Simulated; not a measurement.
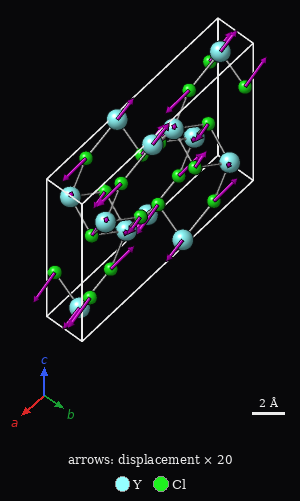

This is a relaxation of crystalline Y$_{2}$Cl$_{3}$ (built on the database_12 type). The starting structure is drawn; purple arrows show the displacements (the part carried along by the change of the cell is left out), 20 times their true length.

A ball-and-stick model of the conventional cell (2 times the calculation's cell), seen from a free direction. Lengths and directions refer to the drawn axes.

Case: structure listed in a database for this formula (C2/m, No. 12).

All numbers below come from DFT PBE, scalar-relativistic, plane waves, PAW.

The input:
```yaml
crystal:
  lattice:
    - [7.6330950063, -1.9264398898, 0.0]
    - [7.6330950063, 1.9264398898, 0.0]
    - [-4.8544429233, 0.0, 8.9491668071]
  atoms:
    - { symbol: "Y", position: [0.86252443, 0.86252443, 0.70830427] }
    - { symbol: "Y", position: [0.13747557, 0.13747557, 0.29169573] }
    - { symbol: "Y", position: [0.58868474, 0.58868474, 0.95055246] }
    - { symbol: "Y", position: [0.41131526, 0.41131526, 0.04944754] }
    - { symbol: Cl, position: [0.04755519, 0.04755519, 0.73659401] }
    - { symbol: Cl, position: [0.95244481, 0.95244481, 0.26340599] }
    - { symbol: Cl, position: [0.2291654, 0.2291654, 0.11784118] }
    - { symbol: Cl, position: [0.7708346, 0.7708346, 0.88215882] }
    - { symbol: Cl, position: [0.65922306, 0.65922306, 0.50799656] }
    - { symbol: Cl, position: [0.34077694, 0.34077694, 0.49200344] }
basis:
  ecutwfc: 420
kpoints:
  mp_grid: { grid: [8, 8, 4] }
hamiltonian:
  xc: pbe
scf:
  occupations: { method: gaussian, width: 0.02 }
output:
  forces: true
  stress: true
  eigenvalues: true
relax:
  adjacent_minimum: "off"
  f_tol: 0.01
  max_steps: 80
  cell: { stress_tol: 0.05 }
```

Launched with:
```bash
dft run input.yaml --threads 4 --pin off --max-ram 10240MiB --backend cpu --events-out ev --progress --plain --runs-dir out
```

Q: Describe the change and its energy.

A: The largest moves relative to the cell, 0.12 Å, are those of Cl5 and Cl6. Cl6 goes along [2 0 −1]. By element the largest moves are Cl 0.12 Å, Y 0.09 Å. Cell: a 15.266 → 15.996 Å (+4.8 %), b 3.853 → 3.851 Å (0.0 %), c 10.181 → 10.425 Å (+2.4 %), β 118.5° → 120.4°. Volume +5.2 %. Among the contacts that change: Y3–Cl8 3.172 → 3.532 Å, Y1–Cl5 2.699 → 2.722 Å, Y3–Y4 3.308 → 3.294 Å, Y1–Cl9 2.785 → 2.796 Å. The space group stays C2/m (No. 12). Over 5 accepted moves (7 points after the start) the energy falls by 3.4 meV per atom. The largest force component goes from 0.08 to 0.0077 eV/Å. Pressure: 0.64 GPa at the start and −0.01 GPa at the end. The line search rejected the trial step at point 1 of the run, counted from 0. The SCF was repeated once at an unchanged geometry on a basis and grid sized afresh for the cell, which shifted the energy by less than 0.05 meV per atom at most. The run took 2.3 min on 4 threads of Arm Neoverse V2, on a shared host, peak memory 1.2 GiB.
